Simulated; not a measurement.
**Al16P16F (charge −1): nudged elastic band (part 3 of 3)**

Continued. System: Al16P16F (defect cell, 33 atoms in the cell, total charge −1). Method: DFT PBEsol, scalar-relativistic, plane waves, PAW, no spin polarisation; cutoff 420 eV, 2×2×2 k-mesh, Gaussian smearing of 0.02 eV. The structure derives from a Materials Project entry. It belongs to a series of runs on one base structure; here: climbing-image band for the jump of F by 3.18 A.

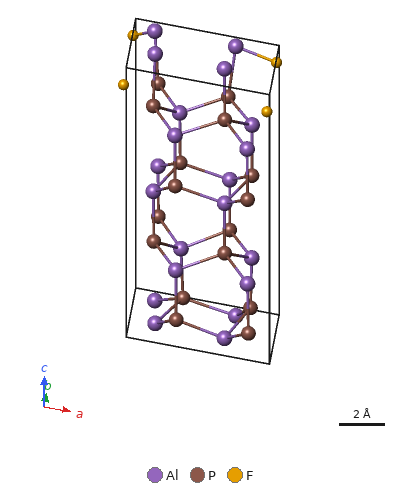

The input geometry (ball-and-stick view of the cell of the calculation, seen at an oblique angle).

The last band as extended XYZ (Å, eV, eV/Å)
```
33
Lattice="3.8617 6.6886 0.0000 3.8617 -6.6886 0.0000 0.0000 0.0000 -12.6793" Properties=species:S:1:pos:R:3:forces:R:3 image=0 energy=-21045.29820
Al    1.9367   -1.1181   -6.3006   -0.0021   0.0011   0.0031
Al    2.0625   -1.1909  -12.7281   -0.0020   0.0012  -0.0019
Al    3.8652   -4.4614   -6.3239    0.0001  -0.0022   0.0027
Al    3.8375   -4.7346  -12.6116   -0.0020  -0.0053  -0.0001
Al    3.8438    2.2399   -6.3803   -0.0001   0.0006   0.0003
Al    3.8300    2.2479  -12.7106    0.0033  -0.0006  -0.0018
Al    5.7962   -1.1166   -6.3240    0.0023   0.0011   0.0035
Al    6.0191   -0.9553  -12.6115    0.0042   0.0031  -0.0003
Al    3.9036   -2.2538   -3.0285   -0.0004   0.0015   0.0053
Al    3.8143   -2.2019   -9.4452    0.0022  -0.0016  -0.0026
Al    1.9464    1.1033   -3.1792    0.0012   0.0010   0.0012
Al    1.8979    1.1193   -9.5359    0.0015   0.0019  -0.0018
Al    5.7680    1.1290   -3.2484   -0.0014   0.0004   0.0055
Al    5.7934    1.1145   -9.4989   -0.0001   0.0004  -0.0050
Al    3.8795    4.4513   -3.1794   -0.0008  -0.0009   0.0019
Al    3.8417    4.4860   -9.5359   -0.0011  -0.0027  -0.0011
P     1.9763   -1.1410   -3.9307   -0.0010   0.0006  -0.0004
P     1.9294   -1.1136  -10.3198   -0.0010   0.0006   0.0027
P     3.8753   -4.4552   -3.9566    0.0000  -0.0010  -0.0011
P     3.8365   -4.3929  -10.2355   -0.0010   0.0009   0.0019
P     3.8395    2.2423   -4.0321    0.0000   0.0000  -0.0022
P     3.8505    2.2364  -10.3086    0.0003  -0.0007  -0.0002
P     5.7961   -1.1284   -3.9567    0.0002   0.0002  -0.0010
P     5.7229   -1.1256  -10.2355   -0.0013   0.0007   0.0015
P     4.0519   -2.3391   -0.6689   -0.0006   0.0003   0.0006
P     3.8586   -2.2278   -7.0827    0.0004   0.0000  -0.0010
P     1.9904    1.0628   -0.8331   -0.0004   0.0007  -0.0004
P     1.9209    1.0994   -7.1466    0.0003   0.0005  -0.0013
P     5.6798    1.1803   -0.9257    0.0005  -0.0002  -0.0031
P     5.7873    1.1179   -7.1164   -0.0003   0.0001  -0.0020
P     3.9363    4.4337   -0.8332   -0.0002  -0.0001   0.0003
P     3.8701    4.4755   -7.1465   -0.0001  -0.0008  -0.0018
F    -0.1889    0.1096  -11.9342   -0.0007  -0.0010  -0.0013
33
Lattice="3.8617 6.6886 0.0000 3.8617 -6.6886 0.0000 0.0000 0.0000 -12.6793" Properties=species:S:1:pos:R:3:forces:R:3 image=1 energy=-21044.98476
Al    1.9105   -1.0946   -6.3183    0.0123  -0.0077   0.0431
Al    1.9523   -1.1314  -12.6724   -0.0062  -0.0107  -0.0214
Al    3.8736   -4.4951   -6.3280    0.0007   0.0151   0.0427
Al    3.8536   -4.4850  -12.6398   -0.0245  -0.0397  -0.0235
Al    3.9020    2.2315   -6.3893   -0.0244  -0.0082   0.0506
Al    3.8634    2.2323  -12.6824   -0.0220  -0.0026  -0.0657
Al    5.8203   -1.1035   -6.3419   -0.0164  -0.0110   0.0306
Al    5.9725   -0.9991  -12.5274    0.3237   0.2050   0.1257
Al    3.8668   -2.2309   -3.1270    0.0176   0.0059   0.1243
Al    3.7466   -2.2609   -9.3389    0.0115  -0.0038  -0.0080
Al    1.9538    1.1254   -3.1500   -0.0080  -0.0045   0.0125
Al    1.9818    1.1410   -9.5560   -0.0413  -0.0347   0.0530
Al    5.7897    1.1172   -3.1722   -0.0141   0.0127  -0.0336
Al    5.9051    1.0124   -9.6124   -0.1556   0.0938   0.1734
Al    3.8634    4.4490   -3.1611    0.0022  -0.0086  -0.0167
Al    3.8317    4.4970   -9.5729    0.0163  -0.0915   0.1124
P     1.9283   -1.1058   -3.9456    0.0231  -0.0114   0.0333
P     1.9454   -1.1121  -10.2750   -0.0772  -0.0034  -0.0024
P     3.8736   -4.4691   -3.9538    0.0039   0.0256   0.0238
P     3.9039   -4.3888  -10.2514   -0.0613  -0.1176   0.0082
P     3.8747    2.2322   -4.0124   -0.0217  -0.0043  -0.0041
P     3.9579    2.2278  -10.3005   -0.0846  -0.0228  -0.0252
P     5.7989   -1.1160   -3.9664   -0.0102  -0.0078   0.0136
P     5.6236   -1.2496  -10.1895    0.1243   0.0837   0.0806
P     3.9485   -2.2038   -0.7541    0.1503   0.0431   0.1418
P     3.8502   -2.2368   -6.9966   -0.0075  -0.0014  -0.0344
P     1.9413    1.1148   -0.7823   -0.0024  -0.0133  -0.0077
P     1.9589    1.1225   -7.1610   -0.0137  -0.0114   0.0285
P     5.7651    1.1539   -0.8292   -0.0570   0.0830  -0.0941
P     5.8242    1.1030   -7.2007   -0.0182   0.0123   0.1093
P     3.8827    4.4330   -0.8076    0.0485  -0.0477  -0.0570
P     3.8742    4.4654   -7.1742    0.0051  -0.0146   0.0749
F    -0.2704   -0.0459  -11.5862   -0.0732  -0.1015  -0.8886
33
Lattice="3.8617 6.6886 0.0000 3.8617 -6.6886 0.0000 0.0000 0.0000 -12.6793" Properties=species:S:1:pos:R:3:forces:R:3 image=2 energy=-21044.13796
Al    1.8997   -1.0873   -6.3304    0.0079  -0.0010   0.0338
Al    1.9466   -1.1185  -12.6401   -0.0250   0.0096   0.0169
Al    3.8687   -4.5089   -6.3386   -0.0065   0.0029   0.0235
Al    3.8688   -4.4546  -12.6122   -0.0065  -0.0462   0.0536
Al    3.9200    2.2373   -6.4068    0.0072  -0.0189   0.0418
Al    3.8781    2.2351  -12.6270   -0.0060  -0.0001  -0.0422
Al    5.8329   -1.0894   -6.3456   -0.0099   0.0053   0.0208
Al    5.7841   -1.1201  -12.5782    0.0907   0.0559   0.0836
Al    3.8573   -2.2340   -3.1938    0.0044   0.0029   0.0695
Al    3.7318   -2.2592   -9.2983   -0.0104   0.0446   0.0353
Al    1.9591    1.1296   -3.1404   -0.0049  -0.0005   0.0118
Al    2.0078    1.1649   -9.5714   -0.0072   0.0016   0.0611
Al    5.7969    1.1114   -3.1324   -0.0039   0.0028   0.0005
Al    6.0148    0.9484   -9.7234    0.0303   0.0103  -0.0306
Al    3.8616    4.4548   -3.1324   -0.0019  -0.0031   0.0042
Al    3.8211    4.5575   -9.6316    0.0179  -0.1702   0.0999
P     1.9135   -1.0974   -3.9492    0.0063  -0.0048   0.0279
P     1.9876   -1.1050  -10.2580   -0.1186   0.0329   0.0532
P     3.8724   -4.4838   -3.9547   -0.0018   0.0102   0.0224
P     3.9417   -4.3199  -10.2378    0.0151  -0.0090   0.0840
P     3.8885    2.2366   -3.9957   -0.0056  -0.0037   0.0178
P     4.0114    2.2435  -10.2666    0.0047  -0.0755  -0.0270
P     5.8054   -1.1115   -3.9598   -0.0046  -0.0014   0.0188
P     5.5547   -1.2960  -10.2234    0.1073   0.0132   0.1199
P     3.8632   -2.2357   -0.8245    0.0478   0.0139   0.0944
P     3.8544   -2.2338   -6.9656   -0.0030   0.0030   0.0393
P     1.9450    1.1228   -0.7605   -0.0052  -0.0011   0.0071
P     1.9680    1.1303   -7.1630    0.0030   0.0007   0.0382
P     5.7952    1.1076   -0.7593   -0.0096   0.0181  -0.0124
P     5.8351    1.0962   -7.2441   -0.0011   0.0015   0.0067
P     3.8553    4.4633   -0.7550    0.0081  -0.0067  -0.0069
P     3.8713    4.4753   -7.2017    0.0019  -0.0235   0.0623
F    -0.2447    0.0076  -11.0269   -0.1207   0.1363  -1.0288
33
Lattice="3.8617 6.6886 0.0000 3.8617 -6.6886 0.0000 0.0000 0.0000 -12.6793" Properties=species:S:1:pos:R:3:forces:R:3 image=3 energy=-21043.69860
Al    1.8956   -1.0848   -6.3351   -0.0049   0.0035   0.0008
Al    1.9609   -1.1225  -12.6325    0.0001   0.0006  -0.0015
Al    3.8732   -4.5094   -6.3369    0.0031  -0.0036   0.0021
Al    3.8734   -4.4248  -12.6275    0.0009  -0.0004  -0.0048
Al    3.9154    2.2491   -6.4164   -0.0012   0.0007  -0.0018
Al    3.8818    2.2367  -12.5853    0.0009  -0.0010   0.0045
Al    5.8376   -1.0918   -6.3428    0.0036  -0.0009   0.0007
Al    5.7219   -1.1582  -12.6163    0.0010  -0.0002  -0.0043
Al    3.8547   -2.2346   -3.2199   -0.0008   0.0001  -0.0019
Al    3.7382   -2.2847   -9.3115    0.0017  -0.0019   0.0244
Al    1.9622    1.1309   -3.1327    0.0018  -0.0008  -0.0018
Al    2.0114    1.1645   -9.5921   -0.0060  -0.0057  -0.0026
Al    5.7995    1.1106   -3.1174   -0.0025   0.0023   0.0000
Al    5.9977    0.9428   -9.6911   -0.0128   0.0070   0.0003
Al    3.8629    4.4579   -3.1195    0.0023  -0.0017  -0.0014
Al    3.8103    4.6632   -9.6766   -0.0010   0.0200  -0.0063
P     1.9102   -1.0938   -3.9499   -0.0002   0.0001   0.0011
P     2.0609   -1.1243  -10.2744    0.0030  -0.0006  -0.0018
P     3.8730   -4.4886   -3.9511   -0.0007  -0.0009   0.0015
P     3.9324   -4.3112  -10.2727   -0.0013  -0.0048  -0.0033
P     3.8921    2.2402   -3.9889   -0.0001  -0.0001   0.0021
P     4.0094    2.2882  -10.2347    0.0009  -0.0017  -0.0062
P     5.8080   -1.1095   -3.9540    0.0005   0.0010   0.0035
P     5.4890   -1.3023  -10.2805    0.0024   0.0043  -0.0017
P     3.8365   -2.2424   -0.8640    0.0020  -0.0004  -0.0001
P     3.8566   -2.2342   -6.9712    0.0000   0.0004  -0.0072
P     1.9478    1.1246   -0.7485   -0.0025   0.0002   0.0002
P     1.9662    1.1311   -7.1691   -0.0014  -0.0009   0.0019
P     5.8025    1.0973   -0.7328    0.0015  -0.0019   0.0003
P     5.8358    1.0958   -7.2326   -0.0008   0.0000   0.0044
P     3.8506    4.4694   -0.7349   -0.0022   0.0023   0.0004
P     3.8697    4.4907   -7.2228   -0.0001   0.0008   0.0041
F    -0.1708   -0.0719  -10.3839    0.0129  -0.0154  -0.0057
33
Lattice="3.8617 6.6886 0.0000 3.8617 -6.6886 0.0000 0.0000 0.0000 -12.6793" Properties=species:S:1:pos:R:3:forces:R:3 image=4 energy=-21044.13521
Al    1.8951   -1.0844   -6.3313   -0.0018  -0.0007  -0.0262
Al    1.9649   -1.1239  -12.6523    0.0096  -0.0057  -0.0793
Al    3.8726   -4.5077   -6.3326    0.0004   0.0014  -0.0241
Al    3.8730   -4.4207  -12.6492   -0.0010   0.0062  -0.0849
Al    3.9051    2.2469   -6.4004   -0.0235  -0.0068   0.0004
Al    3.8820    2.2382  -12.5661    0.0016   0.0001   0.0087
Al    5.8350   -1.0925   -6.3344   -0.0055  -0.0057  -0.0166
Al    5.7240   -1.1558  -12.6498    0.0046   0.0027  -0.1106
Al    3.8547   -2.2337   -3.2208   -0.0002  -0.0008  -0.0368
Al    3.7605   -2.2777   -9.3477    0.0504   0.0109  -0.1090
Al    1.9625    1.1320   -3.1262    0.0007  -0.0007  -0.0222
Al    1.9847    1.1473   -9.5951   -0.0636  -0.0439  -0.0405
Al    5.7974    1.1138   -3.1141   -0.0050   0.0053  -0.0277
Al    5.9778    0.9588   -9.6445   -0.0492   0.0346   0.0676
Al    3.8638    4.4569   -3.1156    0.0032  -0.0045  -0.0276
Al    3.8167    4.6684   -9.6387    0.0129   0.0158   0.0482
P     1.9109   -1.0929   -3.9467    0.0010   0.0001  -0.0266
P     2.0671   -1.1354  -10.3199    0.0138  -0.0253  -0.1361
P     3.8731   -4.4873   -3.9476    0.0001  -0.0007  -0.0262
P     3.9195   -4.3152  -10.3185   -0.0264  -0.0128  -0.1355
P     3.8890    2.2403   -3.9799   -0.0071  -0.0023  -0.0143
P     3.9913    2.2888  -10.2157   -0.0381  -0.0014   0.0032
P     5.8081   -1.1082   -3.9475    0.0011   0.0010  -0.0189
P     5.5145   -1.2827  -10.3421    0.0572   0.0423  -0.1692
P     3.8375   -2.2414   -0.8769    0.0035   0.0000  -0.0649
P     3.8564   -2.2333   -6.9925   -0.0004  -0.0002  -0.0827
P     1.9515    1.1273   -0.7470    0.0069   0.0035  -0.0314
P     1.9607    1.1294   -7.1690   -0.0122  -0.0068  -0.0336
P     5.7995    1.1030   -0.7350   -0.0058   0.0090  -0.0396
P     5.8226    1.1018   -7.2075   -0.0286   0.0102   0.0202
P     3.8537    4.4659   -0.7367    0.0057  -0.0090  -0.0386
P     3.8672    4.4821   -7.2026   -0.0053  -0.0216   0.0111
F    -0.1266   -0.0672   -9.7874    0.1007   0.0056   1.2635
33
Lattice="3.8617 6.6886 0.0000 3.8617 -6.6886 0.0000 0.0000 0.0000 -12.6793" Properties=species:S:1:pos:R:3:forces:R:3 image=5 energy=-21044.96956
Al    1.8968   -1.0893   -6.3366    0.0035  -0.0104  -0.0388
Al    1.9599   -1.1200  -12.6824   -0.0095   0.0049  -0.0848
Al    3.8680   -4.5018   -6.3374   -0.0069   0.0094  -0.0375
Al    3.8726   -4.4277  -12.6805   -0.0008  -0.0137  -0.0881
Al    3.8842    2.2388   -6.3600   -0.0403  -0.0174   0.0450
Al    3.8834    2.2404  -12.5464    0.0030   0.0017   0.0059
Al    5.8279   -1.0954   -6.3313   -0.0136  -0.0085  -0.0234
Al    5.7369   -1.1473  -12.6989    0.0234   0.0131  -0.1209
Al    3.8543   -2.2332   -3.2273   -0.0005  -0.0011  -0.0406
Al    3.7881   -2.2663   -9.4137    0.0520   0.0183  -0.1497
Al    1.9602    1.1316   -3.1264   -0.0042  -0.0034  -0.0304
Al    1.9727    1.1395   -9.5762   -0.0262  -0.0189   0.0058
Al    5.7951    1.1174   -3.1215   -0.0043   0.0045  -0.0430
Al    5.9870    0.9615   -9.5692    0.0150   0.0050   0.1092
Al    3.8650    4.4560   -3.1223    0.0028  -0.0034  -0.0420
Al    3.8255    4.6877   -9.5678    0.0165   0.0393   0.1027
P     1.9133   -1.0926   -3.9513    0.0036  -0.0013  -0.0377
P     2.0316   -1.1195  -10.3526   -0.0646   0.0263  -0.0907
P     3.8734   -4.4843   -3.9519    0.0002   0.0021  -0.0367
P     3.9116   -4.3616  -10.3512   -0.0147  -0.0865  -0.0902
P     3.8823    2.2386   -3.9611   -0.0120  -0.0051   0.0062
P     3.9848    2.2922  -10.1946   -0.0122   0.0019   0.0085
P     5.8066   -1.1078   -3.9463   -0.0016  -0.0006  -0.0258
P     5.5843   -1.2391  -10.3913    0.1296   0.0790  -0.1187
P     3.8389   -2.2407   -0.8862    0.0036  -0.0009  -0.0482
P     3.8567   -2.2322   -7.0375    0.0014   0.0002  -0.1126
P     1.9587    1.1318   -0.7534    0.0131   0.0064  -0.0398
P     1.9582    1.1293   -7.1584   -0.0038  -0.0015  -0.0090
P     5.7930    1.1125   -0.7500   -0.0118   0.0150  -0.0556
P     5.7915    1.1157   -7.1588   -0.0561   0.0222   0.0590
P     3.8586    4.4579   -0.7509    0.0086  -0.0165  -0.0547
P     3.8626    4.4534   -7.1572   -0.0091  -0.0549   0.0545
F    -0.1188   -0.0674   -9.2128    0.0158  -0.0054   1.0223
33
Lattice="3.8617 6.6886 0.0000 3.8617 -6.6886 0.0000 0.0000 0.0000 -12.6793" Properties=species:S:1:pos:R:3:forces:R:3 image=6 energy=-21045.29820
Al    1.8976   -1.1187   -6.3661    0.0017  -0.0023  -0.0011
Al    1.9465   -1.1033  -12.6889    0.0003  -0.0011   0.0019
Al    3.8413   -4.4854   -6.3661   -0.0009   0.0023  -0.0018
Al    3.8794   -4.4513  -12.6887   -0.0002   0.0015   0.0012
Al    3.8140    2.2023   -6.2753    0.0025   0.0011  -0.0026
Al    3.9036    2.2537  -12.5380   -0.0015   0.0005   0.0053
Al    5.7932   -1.1141   -6.3291   -0.0004   0.0001  -0.0050
Al    5.7680   -1.1289  -12.7579   -0.0010  -0.0011   0.0055
Al    3.8438   -2.2398   -3.2105   -0.0006   0.0002   0.0003
Al    3.8300   -2.2478   -9.5407    0.0021   0.0026  -0.0018
Al    1.9367    1.1182   -3.1308   -0.0020  -0.0013   0.0031
Al    2.0626    1.1908   -9.5583   -0.0020  -0.0011  -0.0019
Al    5.7963    1.1167   -3.1541    0.0019  -0.0010   0.0027
Al    6.0190    0.9560   -9.4417    0.0036  -0.0044  -0.0001
Al    3.8651    4.4613   -3.1542    0.0002   0.0025   0.0035
Al    3.8369    4.7351   -9.4417   -0.0006   0.0052  -0.0002
P     1.9208   -1.0993   -3.9767    0.0007  -0.0005  -0.0018
P     1.9901   -1.0629  -10.3426    0.0000  -0.0003   0.0002
P     3.8701   -4.4754   -3.9768   -0.0003   0.0005  -0.0013
P     3.9365   -4.4335  -10.3426   -0.0008   0.0000  -0.0004
P     3.8586    2.2277   -3.9129    0.0002   0.0004  -0.0010
P     4.0516    2.3395  -10.1783   -0.0005  -0.0004   0.0006
P     5.7872   -1.1177   -3.9466   -0.0002  -0.0002  -0.0020
P     5.6795   -1.1796  -10.4351    0.0004   0.0003  -0.0031
P     3.8395   -2.2424   -0.8623    0.0000   0.0000  -0.0022
P     3.8502   -2.2358   -7.1388    0.0008  -0.0001  -0.0002
P     1.9763    1.1411   -0.7609   -0.0010  -0.0006  -0.0004
P     1.9291    1.1141   -7.1500   -0.0011  -0.0006   0.0027
P     5.7960    1.1285   -0.7868    0.0009  -0.0005  -0.0011
P     5.7226    1.1260   -7.0657   -0.0013  -0.0004   0.0019
P     3.8753    4.4554   -0.7869   -0.0001   0.0002  -0.0010
P     3.8363    4.3934   -7.0656   -0.0013  -0.0007   0.0015
F    -0.1894   -0.1088   -8.7644    0.0005  -0.0011  -0.0012
```

Results in brief

| quantity | value |
| --- | --- |
| outcome | converged |
| highest image above the start | 1.600 eV |
| highest image above the end | 1.600 eV |
| electrons treated | 136 |
| wall time | 4.7 min (CPU time 16 min) |
| peak memory | 3.1 GiB |

Remarks

The order of the saddle point was not checked.

Hardware: 4 threads of Intel Xeon Platinum 8488C (Sapphire Rapids). The host was shared with other jobs. The program was a development build.
